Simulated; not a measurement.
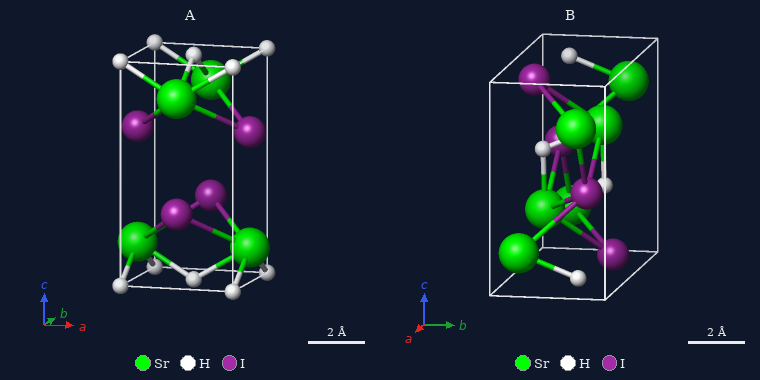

Two structures of SrHI, each relaxed to rest (conventional cells in solid outline, small ones repeated, not to one scale). Method: DFT, PBEsol, plane waves, PAW, without spin polarisation.

Question: Characterise the two forms.

Answer: A: PbFCl type, P4/nmm. B: 12 atoms a cell on a primitive orthorhombic lattice, Pnma.

Question: Which structure is more stable?

Answer: A is lower, by 86 meV/atom at this level of theory (energies at zero smearing). Volumes: A 25.1, B 26.6 Å³/atom.

One or both may be structure types tried for this composition rather than known phases.

Of two timed runs behind this (PBEsol relaxation), the shorter took 21 s of wall time and the longer 5.8 min, on 2 threads of AMD EPYC 7R13 (Zen 3), plus one NVIDIA H100 GPU for one of the runs. Shared hosts; development build.
